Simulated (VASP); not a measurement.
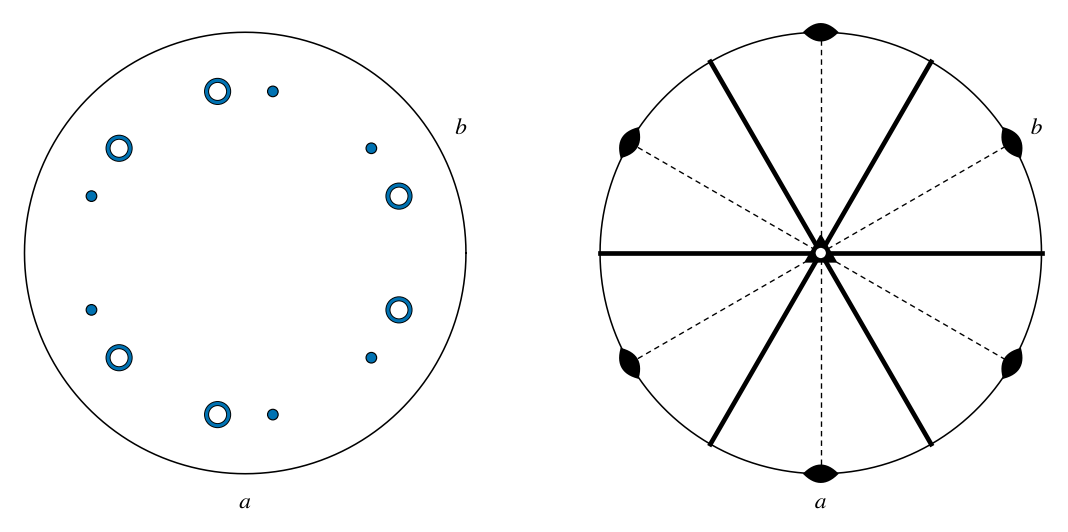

Stereographic projection: filled dots lie in the upper hemisphere, open rings in the lower; heavy lines are mirror planes (a heavy rim: a mirror in the plane of the page); lens, triangle, square and hexagon are 2-, 3-, 4- and 6-fold axes, a lens in an open square is −4, a triangle in an open hexagon −6; thin dashed diameters join the ends of axes that lie in the page; a small open circle marks inversion. The c axis points at the viewer. Left: one general form; right: the symmetry elements. Computed from the symmetry operations of a computed or model structure of composition RbSmO2.

### Identify the point group and its elements.

-3m (D3d), order 12, trigonal system: one threefold axis, three twofold axes, three mirror planes, an inversion centre.

### Can such a crystal be piezoelectric, pyroelectric or chiral?

It is centrosymmetric, so neither piezoelectric nor pyroelectric; it is not chiral.

The PBE single point behind this (4 atoms in its input) needed 40 min on one MPI rank of Intel Xeon Platinum 8559C (Emerald Rapids). The command was `mpirun -np 1 vasp_std > vasp.out`. The host was shared with other jobs.
